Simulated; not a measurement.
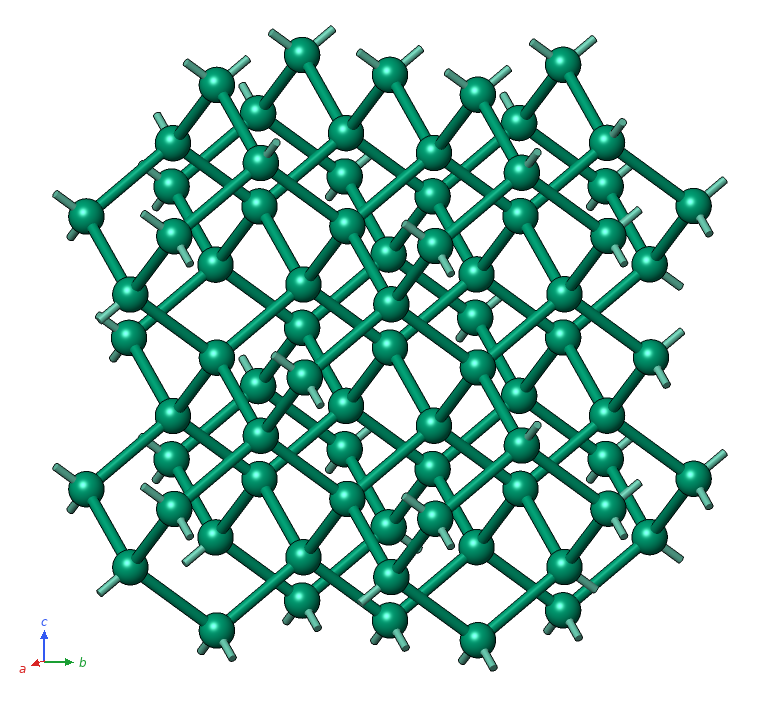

A cut-out of a periodic net derived from a crystal structure. Nodes are coloured by topological kind. Short stubs are edges that leave the cut-out.

**Describe the net.**

A uninodal 4-connected, three-periodic net. It is the dia net, known from diamond, zinc blende and cristobalite.

**Give point symbol and coordination sequence.**

6^6, sequence 4, 12, 24, 42, 64, 92.

Where the net comes from. InSb (space group F-43m, No. 216). Coordinates: the geometry relaxed with the program, DFT r2SCAN, scalar-relativistic, plane waves, PAW. Bonds are taken as In–Sb below 3.2 Å; no other contact counts. Atoms with one bond or none are removed and atoms with two bonds are replaced by edges, until no such atom is left. In and Sb are 4-connected nodes.

A run of the r2SCAN cell relaxation behind this (2 atoms in its input) took 21 s on one thread of Intel Xeon 6975P-C (Granite Rapids), with a peak memory of 0.69 GiB. The host was shared, so the time is rough. The program was a development build.
